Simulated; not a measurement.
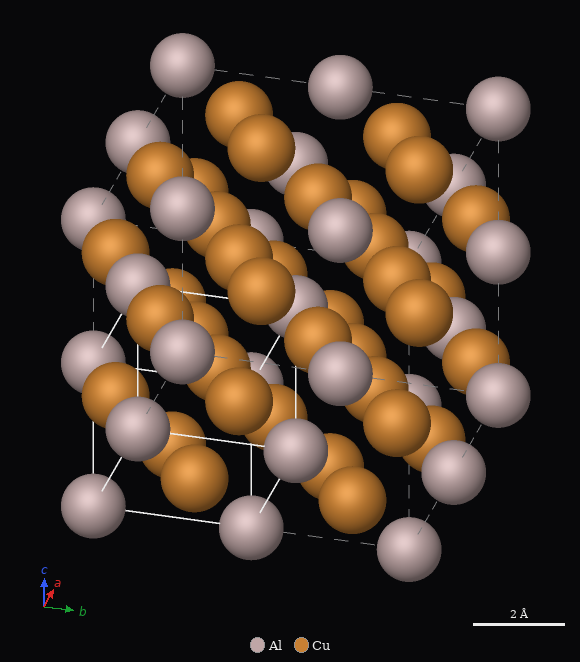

We look at a spheres-only model of the crystal from a general direction. 2×2×2 cells are drawn; the solid outline is the simulation cell.

Input deck:
```yaml
crystal:
  lattice:
    - [3.6080409615, 0.0, 0.0]
    - [0.0, 3.6080409615, 0.0]
    - [0.0, 0.0, 3.6080409615]
  atoms:
    - { symbol: Al, position: [0.0, 0.0, 0.0] }
    - { symbol: Cu, position: [0.5, 0.5, 0.0] }
    - { symbol: Cu, position: [0.5, 0.0, 0.5] }
    - { symbol: Cu, position: [0.0, 0.5, 0.5] }
basis:
  ecutwfc: 420
kpoints:
  mp_grid: { grid: [12, 12, 12] }
hamiltonian:
  xc: pbesol
scf:
  occupations: { method: fermi_dirac, width: 0.15 }
output:
  forces: true
  stress: true
  eigenvalues: true
  write_density: true
  write_potential: true
  elf: true
  volumetric_format: npy
```
Run as:
```sh
dft run input.yaml --threads 2 --pin off --max-ram 6144MiB --backend cpu --events-out ev --progress --plain --runs-dir out
```

Setup: DFT PBEsol, scalar-relativistic, plane waves, PAW; a 420 eV plane-wave basis, a 12×12×12 k-point mesh, Fermi-Dirac smearing of 0.15 eV, no spin polarisation.

> How large a gap does the method give, if there is one?

No gap: in this calculation bands cross the Fermi level.

> What pressure does the calculation give for this cell?

The computed pressure is 3.2 GPa (compressed: it would expand).

The cell started as a structure listed in the Materials Project. The cell was then strained or its atoms displaced on purpose. It was run through an electronic-structure code as a DFT input.

Run time: the PBEsol single point behind this (4 atoms in its input) took 5.8 s of wall time on 2 threads of Arm Neoverse V1, with a peak memory of 0.39 GiB. The host was shared, and the program was a development build.
